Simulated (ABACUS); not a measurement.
Electronic-structure run, with input and output: Cd

System: Cd (P6₃/mmc, 2 atoms in the cell).
Method: Kohn-Sham DFT of a periodic cell, PBE, unnamed-code NC PBE, no spin polarisation (ABACUS 3.10.1).

The structure derives from an entry of the Crystallography Open Database. It belongs to a series of runs on one base structure; here: bands on the converged density.

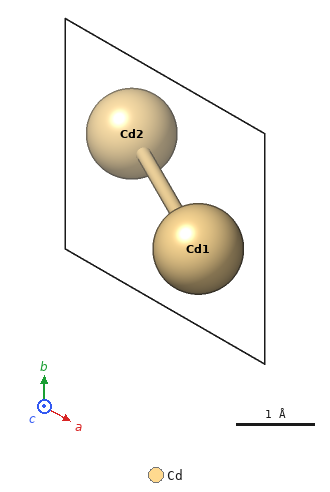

*The structure as given in the input (ball-and-stick view of the cell of the calculation, along the c axis; atoms are numbered from 1 in the order of the input).*

Near neighbours in the crystal (not all of them lie inside the picture): Cd has 12 Cd at 2.98 to 3.29 Å.

Input:
```
INPUT_PARAMETERS
suffix              Cd
calculation         nscf
basis_type          lcao
pseudo_dir          ./
orbital_dir         ./
symmetry            -1
dft_functional      pbe
ecutwfc             100.0
pseudo_rcut         10
nspin               1
nbands              30
ks_solver           genelpa
smearing_method     fd
smearing_sigma      0.00367493
scf_thr             1e-07
scf_nmax            100
mixing_type         broyden
mixing_beta         0.7
init_chg            file
out_band            1
```

File STRU:
```
ATOMIC_SPECIES
Cd 112.4140 Cd.upf

NUMERICAL_ORBITAL
Cd_confined-atom_7au_3s2p2d1f.orb

LATTICE_CONSTANT
1.8897261246

LATTICE_VECTORS
2.9788700000 0.0000000000 0.0000000000
-1.4894350000 2.5797770946 0.0000000000
0.0000000000 0.0000000000 5.6176500000

ATOMIC_POSITIONS
Direct

Cd
0.0
2
0.6666666667 0.3333333333 0.7500000000 1 1 1
0.3333333333 0.6666666667 0.2500000000 1 1 1
```

File KPT:
```
K_POINTS
12
Line
0.00000000 0.00000000 0.00000000 10 // G
0.50000000 0.00000000 0.00000000 10 // M
0.33333333 0.33333333 0.00000000 10 // K
0.00000000 0.00000000 0.00000000 10 // G
0.00000000 0.00000000 0.50000000 10 // A
0.50000000 0.00000000 0.50000000 10 // L
0.33333333 0.33333333 0.50000000 10 // H
0.00000000 0.00000000 0.50000000 1 // A
0.50000000 0.00000000 0.50000000 10 // L
0.50000000 0.00000000 0.00000000 1 // M
0.33333333 0.33333333 0.00000000 10 // K
0.33333333 0.33333333 0.50000000 1 // H
```

Hardware: 4 threads of Intel Xeon (Sapphire Rapids), 16 GiB of memory available, shared host.

Launch command:
```bash
OMP_NUM_THREADS=1 mpirun -np 4 abacus > log
```

Log:
```
ABACUS v3.10.1

               Atomic-orbital Based Ab-initio Computation at UStc

 ------------------------------------------------------------------------------------

 READING GENERAL INFORMATION
                           global_out_dir = OUT.Cd/
                           global_in_card = INPUT
                               pseudo_dir = ./
                              orbital_dir = ./
                                    DSIZE = 4
                                    GSIZE = 1

 READING UNITCELL INFORMATION
                                    ntype = 1
                  lattice constant (Bohr) = 1.88973
              lattice constant (Angstrom) = 1

 READING ATOM TYPE 1
                               atom label = Cd
                      L=0, number of zeta = 3
                      L=1, number of zeta = 2
                      L=2, number of zeta = 2
                      L=3, number of zeta = 1
             number of atom for this type = 2

                        TOTAL ATOM NUMBER = 2
DIRECT COORDINATES
    atom                   x                   y                   z     mag                  vx                  vy                  vz
taud_Cd1            0.6666666667        0.3333333333        0.7500000000  0.0000        0.0000000000        0.0000000000        0.0000000000
taud_Cd2            0.3333333333        0.6666666667        0.2500000000  0.0000        0.0000000000        0.0000000000        0.0000000000

                          Volume (Bohr^3) = 291.33
                             Volume (A^3) = 43.1706

 Lattice vectors: (Cartesian coordinate: in unit of a_0)
             +2.97887                  +0                  +0
             -1.48944            +2.57978                  +0
                   +0                  +0            +5.61765
 Reciprocal vectors: (Cartesian coordinate: in unit of 2 pi/a_0)
            +0.335698           +0.193815                  -0
                   -0            +0.38763                  -0
                   +0                  -0            +0.17801
 The esolver type has been set to : ksdft_lcao

                PAO radial cut off (Bohr) = 10

 Read in pseudopotential file is Cd.upf
                     pseudopotential type = NC
          exchange-correlation functional = PBE
                 nonlocal core correction = 1
                        valence electrons = 20
                                     lmax = 3
                           number of zeta = 4
                     number of projectors = 7
                           L of projector = 0
                           L of projector = 0
                           L of projector = 1
                           L of projector = 1
                           L of projector = 2
                           L of projector = 2
                           L of projector = 3
     initial pseudo atomic orbital number = 20

 SETUP THE ELECTRONS NUMBER
            electron number of element Cd = 20
      total electron number of element Cd = 40
            AUTOSET number of electrons:  = 40
                           occupied bands = 20
                                   NLOCAL = 52
                                   NBANDS = 30
                                   NBANDS = 30
                                   NLOCAL = 52

%%%%%%%%%%%%%%%%%%%%%%%%%%%%%%%%%%%%%%%%%%%%%%%%%%%%%%%%%%%%%%%%%%%%%%%%%%%%%%%%%%%%%%%%%%%%%%%%%%%%%%%%%%
 Warning: the number of valence electrons in pseudopotential > 12 for Cd: [Kr] 4d10 5s2
 Pseudopotentials with additional electrons can yield (more) accurate outcomes, but may be less efficient.
 If you're confident that your chosen pseudopotential is appropriate, you can safely ignore this warning.
%%%%%%%%%%%%%%%%%%%%%%%%%%%%%%%%%%%%%%%%%%%%%%%%%%%%%%%%%%%%%%%%%%%%%%%%%%%%%%%%%%%%%%%%%%%%%%%%%%%%%%%%%%

 SETUP THE PLANE WAVE BASIS
 energy cutoff for charge/potential (unit:Ry) = 400
            fft grid for charge/potential = [ 36, 36, 72 ]
                        fft grid division = [ 4, 4, 3 ]
        big fft grid for charge/potential = [ 9, 9, 24 ]
                                     nbxx = 486
                                     nrxx = 23328

 SETUP PLANE WAVES FOR CHARGE/POTENTIAL
                    number of plane waves = 39277
                         number of sticks = 859

 PARALLEL PW FOR CHARGE/POTENTIAL
     PROC   COLUMNS(POT)             PW
        1            215           9823
        2            215           9823
        3            215           9817
        4            214           9814
 --------------- sum -------------------
        4            859          39277
                            number of |g| = 1721
                                  max |g| = 36.146
                                  min |g| = 0.150257

----------- Double Check Mixing Parameters Begin ------------
mixing_type: broyden
mixing_beta: 0.7
mixing_gg0: 1
mixing_gg0_min: 0.1
mixing_ndim: 8
----------- Double Check Mixing Parameters End ------------

 SETUP K-POINTS
                                    nspin = 1
                                   nkstot = 93
K-POINTS DIRECT COORDINATES
 KPOINTS    DIRECT_X    DIRECT_Y    DIRECT_Z  WEIGHT
       1  0.00000000  0.00000000  0.00000000  1.0000
       2  0.05000000  0.00000000  0.00000000  1.0000
       3  0.10000000  0.00000000  0.00000000  1.0000
       4  0.15000000  0.00000000  0.00000000  1.0000
       5  0.20000000  0.00000000  0.00000000  1.0000
       6  0.25000000  0.00000000  0.00000000  1.0000
       7  0.30000000  0.00000000  0.00000000  1.0000
       8  0.35000000  0.00000000  0.00000000  1.0000
       9  0.40000000  0.00000000  0.00000000  1.0000
      10  0.45000000  0.00000000  0.00000000  1.0000
      11  0.50000000  0.00000000  0.00000000  1.0000
      12  0.48333333  0.03333333  0.00000000  1.0000
      13  0.46666667  0.06666667  0.00000000  1.0000
      14  0.45000000  0.10000000  0.00000000  1.0000
      15  0.43333333  0.13333333  0.00000000  1.0000
      16  0.41666666  0.16666666  0.00000000  1.0000
      17  0.40000000  0.20000000  0.00000000  1.0000
      18  0.38333333  0.23333333  0.00000000  1.0000
      19  0.36666666  0.26666666  0.00000000  1.0000
      20  0.35000000  0.30000000  0.00000000  1.0000
      21  0.33333333  0.33333333  0.00000000  1.0000
      22  0.30000000  0.30000000  0.00000000  1.0000
      23  0.26666666  0.26666666  0.00000000  1.0000
      24  0.23333333  0.23333333  0.00000000  1.0000
      25  0.20000000  0.20000000  0.00000000  1.0000
      26  0.16666666  0.16666666  0.00000000  1.0000
      27  0.13333333  0.13333333  0.00000000  1.0000
      28  0.10000000  0.10000000  0.00000000  1.0000
      29  0.06666667  0.06666667  0.00000000  1.0000
      30  0.03333333  0.03333333  0.00000000  1.0000
[... 63 further k points ...]

           k-point number in this process = 93
       minimum distributed K point number = 93

[... K-POINTS CARTESIAN COORDINATES: 93 rows ...]

[... K-POINTS DIRECT COORDINATES: 93 rows ...]

 SETUP PLANE WAVES FOR WAVE FUNCTIONS
     energy cutoff for wavefunc (unit:Ry) = 100
              fft grid for wave functions = [ 36, 36, 72 ]
                    number of plane waves = 6241
                         number of sticks = 253

 PARALLEL PW FOR WAVE FUNCTIONS
     PROC   COLUMNS(POT)             PW
        1             63           1561
        2             63           1559
        3             64           1564
        4             63           1557
 --------------- sum -------------------
        4            253           6241

 SET NONLOCAL PSEUDOPOTENTIAL PROJECTORS
 max number of nonlocal projetors among all species is 7

 -------------------------------------------
 NONSELF-CONSISTENT
 -------------------------------------------

 SETUP SEARCHING RADIUS FOR PROGRAM TO SEARCH ADJACENT ATOMS
                  longest orb rcut (Bohr) = 7
   longest nonlocal projector rcut (Bohr) = 1.6
                     search radius (Bohr) = 17.2
              searching radius is (Bohr)) = 17.2
         searching radius unit is (Bohr)) = 1.89
                         PeriodicBoundary = 1
                        Radius(unit:lat0) = 9.1
                                   glayer = [ 5, 5, 3 ]
                             glayer_minus = [ 4, 4, 2 ]

Find the coordinate range of the input atom(unit:lat0).
                                  min_tau = [ -17.9, -9.46, -9.83 ]
                                  max_tau = [ 19.4, 12, 15.4 ]
                                BoxNumber = [ 9, 9, 5 ]

 SETUP EXTENDED REAL SPACE GRID FOR GRID INTEGRATION
                          real space grid = [ 36, 36, 72 ]
                 big cell numbers in grid = [ 9, 9, 24 ]
             meshcell numbers in big cell = [ 4, 4, 3 ]
                        extended fft grid = [ 13, 13, 16 ]
                dimension of extened grid = [ 36, 36, 57 ]
                            UnitCellTotal = 75
              Atom number in sub-FFT-grid = 2
    Local orbitals number in sub-FFT-grid = 52
                                ParaV.nnr = 31434
                                 init_chg = file
 try to read charge from file
 Read in the charge density: OUT.Cd//Cd-CHARGE-DENSITY.restart

 LCAO ALGORITHM --------------- ION=   1  ELEC=   1--------------------------------
[... levels at 93 k points of this process ...]

 Density error is 0.00000000000
----------------------------------------------------------
     Energy           Rydberg                 eV
----------------------------------------------------------
 E_KohnSham     -700.6890092556      -9533.3630518507
 E_KS(sigma->0) -700.6884063759      -9533.3548492524
 E_Harris       -700.6890092556      -9533.3630518507
 E_band         -57.5175338349       -782.5661950623
 E_one_elec     -358.7504053317      -4881.0496723213
 E_Hartree      192.7570869492       2622.5947123902
 E_xc           -97.0370754171       -1320.2571429277
 E_Ewald        -437.6574096967      -5954.6345437954
 E_entropy(-TS) -0.0012057593        -0.0164051965
 E_descf        0.0000000000         0.0000000000
 E_exx          0.0000000000         0.0000000000
 E_Fermi        1.1041115027         15.0222076640
----------------------------------------------------------

 charge density convergence is achieved
 final etot is -9533.3630519 eV
 EFERMI = 15.022207664 eV

 STATE ENERGY(eV) AND OCCUPATIONS    NSPIN == 1
 1/93 kpoint (Cartesian) = 0.0000 0.0000 0.0000 (1217 pws)
       1       -88.2918      0.0215054
       2       -88.2907      0.0215054
       3       -49.3312      0.0215054
       4       -49.3120      0.0215054
       5       -49.3017      0.0215054
       6       -49.3017      0.0215054
       7       -49.2996      0.0215054
       8       -49.2996      0.0215054
       9        4.97039      0.0215054
      10        5.23535      0.0215054
      11        5.58968      0.0215054
      12        5.58968      0.0215054
      13        5.64042      0.0215054
      14        5.64042      0.0215054
      15        6.00789      0.0215054
      16        6.11657      0.0215054
      17        6.11657      0.0215054
      18        6.36727      0.0215054
      19        6.36727      0.0215054
      20        11.8526      0.0215054
      21        11.8939      0.0215054
      22        25.6346        0.00000
      23        29.7649        0.00000
      24        29.7649        0.00000
      25        29.9679        0.00000
      26        30.5416        0.00000
      27        31.1562        0.00000
      28        31.7587        0.00000
      29        31.7587        0.00000
      30        35.7540        0.00000

 2/93 kpoint (Cartesian) = 0.016785 0.0096908 0.0000 (1211 pws)
       1       -88.2917      0.0215054
       2       -88.2906      0.0215054
       3       -49.3310      0.0215054
       4       -49.3120      0.0215054
       5       -49.3030      0.0215054
       6       -49.3020      0.0215054
       7       -49.3009      0.0215054
       8       -49.2999      0.0215054
       9        4.99676      0.0215054
      10        5.26033      0.0215054
      11        5.57981      0.0215054
      12        5.61266      0.0215054
      13        5.63104      0.0215054
      14        5.66262      0.0215054
      15        6.06035      0.0215054
      16        6.09778      0.0215054
      17        6.10827      0.0215054
      18        6.33304      0.0215054
      19        6.36781      0.0215054
      20        11.8881      0.0215054
      21        11.9876      0.0215054
      22        25.7112        0.00000
      23        28.5635        0.00000
      24        29.2184        0.00000
      25        29.7897        0.00000
      26        30.2661        0.00000
      27        31.3977        0.00000
      28        32.2312        0.00000
      29        32.4336        0.00000
      30        34.2701        0.00000

 3/93 kpoint (Cartesian) = 0.033570 0.019382 0.0000 (1211 pws)
       1       -88.2914      0.0215054
       2       -88.2903      0.0215054
       3       -49.3303      0.0215054
       4       -49.3119      0.0215054
       5       -49.3066      0.0215054
       6       -49.3046      0.0215054
       7       -49.3030      0.0215054
       8       -49.3008      0.0215054
       9        5.06677      0.0215054
      10        5.31778      0.0215054
      11        5.55505      0.0215054
      12        5.60955      0.0215054
      13        5.68001      0.0215054
      14        5.72759      0.0215054
      15        6.03930      0.0215054
      16        6.08500      0.0215054
      17        6.23176      0.0215054
      18        6.24340      0.0215054
      19        6.36862      0.0215054
      20        11.9980      0.0215054
      21        12.2641      0.0215054
      22        25.9400        0.00000
      23        26.6189        0.00000
      24        28.2364        0.00000
      25        29.3566        0.00000
      26        30.0344        0.00000
      27        31.2693        0.00000
      28        32.0729        0.00000
      29        32.3767        0.00000
      30        32.6640        0.00000

 4/93 kpoint (Cartesian) = 0.050355 0.029072 0.0000 (1211 pws)
       1       -88.2909      0.0215054
       2       -88.2899      0.0215054
       3       -49.3291      0.0215054
       4       -49.3123      0.0215054
       5       -49.3118      0.0215054
       6       -49.3103      0.0215054
       7       -49.3046      0.0215054
       8       -49.3023      0.0215054
       9        5.14242      0.0215054
      10        5.37403      0.0215054
      11        5.51025      0.0215054
      12        5.62450      0.0215054
      13        5.78682      0.0215054
      14        5.83049      0.0215054
      15        5.93531      0.0215054
      16        6.05063      0.0215054
      17        6.13141      0.0215054
      18        6.36813      0.0215054
      19        6.54681      0.0215054
      20        12.1924      0.0215054
      21        12.7072      0.0215054
      22        24.6485    5.24555e-86
      23        26.3066        0.00000
      24        27.2237        0.00000
      25        28.8443        0.00000
      26        29.1873        0.00000
      27        30.0480        0.00000
      28        30.6655        0.00000
      29        32.1203        0.00000
      30        32.6188        0.00000

 5/93 kpoint (Cartesian) = 0.067140 0.038763 0.0000 (1215 pws)
       1       -88.2903      0.0215054
       2       -88.2894      0.0215054
       3       -49.3277      0.0215054
       4       -49.3196      0.0215054
       5       -49.3176      0.0215054
       6       -49.3117      0.0215054
       7       -49.3066      0.0215054
       8       -49.3040      0.0215054
       9        5.15248      0.0215054
      10        5.38908      0.0215054
      11        5.50674      0.0215054
      12        5.70708      0.0215054
      13        5.79069      0.0215054
      14        5.92484      0.0215054
      15        5.96323      0.0215054
      16        6.00974      0.0215054
      17        6.02473      0.0215054
      18        6.36532      0.0215054
      19        7.01741      0.0215054
      20        12.4870      0.0215054
      21        13.2919      0.0215054
      22        22.7269    2.57225e-69
      23        26.2689        0.00000
      24        26.6767        0.00000
      25        27.3462        0.00000
      26        28.3694        0.00000
      27        28.6067        0.00000
      28        30.6117        0.00000
      29        31.1366        0.00000
      30        32.6229        0.00000

 6/93 kpoint (Cartesian) = 0.083924 0.048454 0.0000 (1223 pws)
       1       -88.2896      0.0215054
       2       -88.2888      0.0215054
       3       -49.3276      0.0215054
       4       -49.3260      0.0215054
       5       -49.3256      0.0215054
       6       -49.3117      0.0215054
       7       -49.3088      0.0215054
       8       -49.3060      0.0215054
       9        5.09510      0.0215054
      10        5.31086      0.0215054
      11        5.61304      0.0215054
      12        5.63089      0.0215054
      13        5.83479      0.0215054
      14        5.92754      0.0215054
      15        5.96670      0.0215054
      16        6.08248      0.0215054
      17        6.11474      0.0215054
      18        6.36020      0.0215054
      19        7.64105      0.0215054
      20        12.9004      0.0215054
      21        13.9932      0.0215054
      22        20.8718    3.33587e-53
      23        25.4069        0.00000
      24        25.5099        0.00000
      25        26.0279        0.00000
      26        28.0333        0.00000
      27        28.3259        0.00000
      28        30.1439        0.00000
      29        30.7408        0.00000
      30        31.8493        0.00000

[... levels at 87 further k points ...]

 --------------------------------------------
 !FINAL_ETOT_IS -9533.363051850694 eV
 --------------------------------------------

 Output bands in file: OUT.Cd/BANDS_1.dat
```

Standard output:
```
ABACUS v3.10.1

               Atomic-orbital Based Ab-initio Computation at UStc

%%%%%%%%%%%%%%%%%%%%%%%%%%%%%%%%%%%%%%%%%%%%%%%%%%%%%%%%%%%%%%%%%%%%%%%%%%%%%%%%%%%%%%%%%%%%%%%%%%%%%%%%%
 Warning: the number of valence electrons in pseudopotential > 12 for Cd: [Kr] 4d10 5s2
 Pseudopotentials with additional electrons can yield (more) accurate outcomes, but may be less efficient.
 If you're confident that your chosen pseudopotential is appropriate, you can safely ignore this warning.
%%%%%%%%%%%%%%%%%%%%%%%%%%%%%%%%%%%%%%%%%%%%%%%%%%%%%%%%%%%%%%%%%%%%%%%%%%%%%%%%%%%%%%%%%%%%%%%%%%%%%%%%%

 UNIFORM GRID DIM        : 36 * 36 * 72
 UNIFORM GRID DIM(BIG)   : 9 * 9 * 24
 ---------------------------------------------------------
 ---------------------------------------------------------
 SPIN    KPOINTS         PROCESSORS  THREADS     NBASE
 1       93              4           4           52
 ---------------------------------------------------------
 Use Systematically Improvable Atomic bases
 ---------------------------------------------------------
 ELEMENT ORBITALS        NBASE       NATOM       XC
 Cd      3s2p2d1f-7au    26          2
 ---------------------------------------------------------
 Initial plane wave basis and FFT box
 ---------------------------------------------------------
 -------------------------------------------
 NONSELF-CONSISTENT :
 -------------------------------------------
 START CHARGE      : file
 ITER       ETOT/eV          EDIFF/eV         DRHO     TIME/s
 GE1     -9.53336305e+03   0.00000000e+00   0.0000e+00   0.42
```

Summary:

- outcome: converged
- space group (tolerance 0.01 Å): P6₃/mmc (194)
- electrons treated: 40
- Fermi energy of the self-consistent step: 15.139 eV
- wall time: 0.89 s (CPU time 3.1 s)
- peak memory: 0.36 GiB

Notes:

Points of doubt noted for this run: home made orbitals.
